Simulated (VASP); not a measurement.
System Cu2O (space group Pn-3m, No. 224); source of the atomic positions: coordinates from a relaxation with VASP Kohn-Sham DFT of a periodic cell, PBE with D3, VASP PAW PBE potentials, recommended in VASP 6.6.1.

```yaml
crystal:
  lattice:
    - [4.27168, 0.00000, 0.00000]
    - [0.00000, 4.27168, 0.00000]
    - [0.00000, 0.00000, 4.27168]
  atoms:
    - { symbol: Cu, position: [0.25000, 0.75000, 0.25000] }
    - { symbol: Cu, position: [0.25000, 0.25000, 0.75000] }
    - { symbol: Cu, position: [0.75000, 0.25000, 0.25000] }
    - { symbol: Cu, position: [0.75000, 0.75000, 0.75000] }
    - { symbol: O, position: [0.00000, 0.00000, 0.00000] }
    - { symbol: O, position: [0.50000, 0.50000, 0.50000] }
```

Bonds are taken as Cu–O below 2.1 Å; no other contact counts. Simplification: prune 0- and 1-connected atoms, fold 2-connected ones into links.

What net does this leave?

The result is a uninodal 4-connected, three-periodic net: O is a 4-connected node. Cu becomes part of the edges. It is the dia net, known from diamond, zinc blende and cristobalite. Two identical nets interpenetrate without a bond between them.

```csv
node,links,point symbol,coordination sequence
O,4,6⁶,4 12 24 42 64 92
```

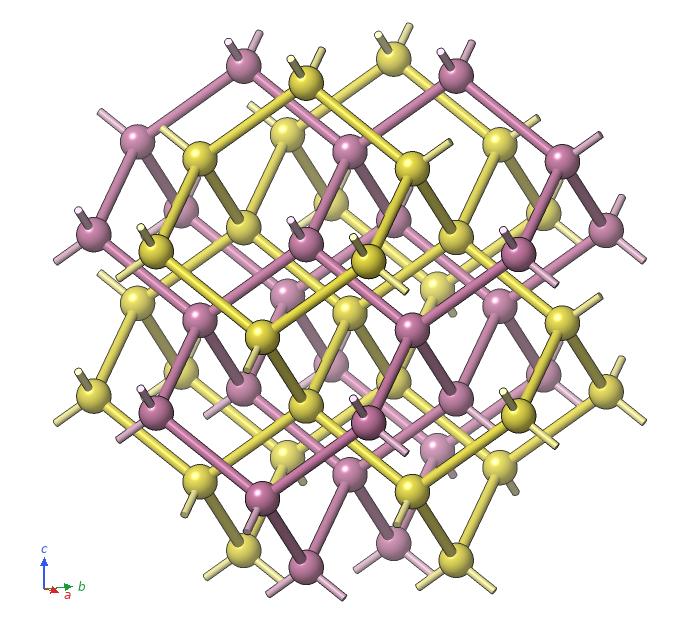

Colours tell the separate nets apart. Short stubs are edges that leave the cut-out.

Timing: the PBE+D3 cell relaxation behind this (6 atoms in its input) took 97 s (wall time) on one MPI rank of Intel Xeon Platinum 8488C (Sapphire Rapids). Command: `mpirun -np 1 vasp_std > vasp.out`. The host was shared with other jobs.
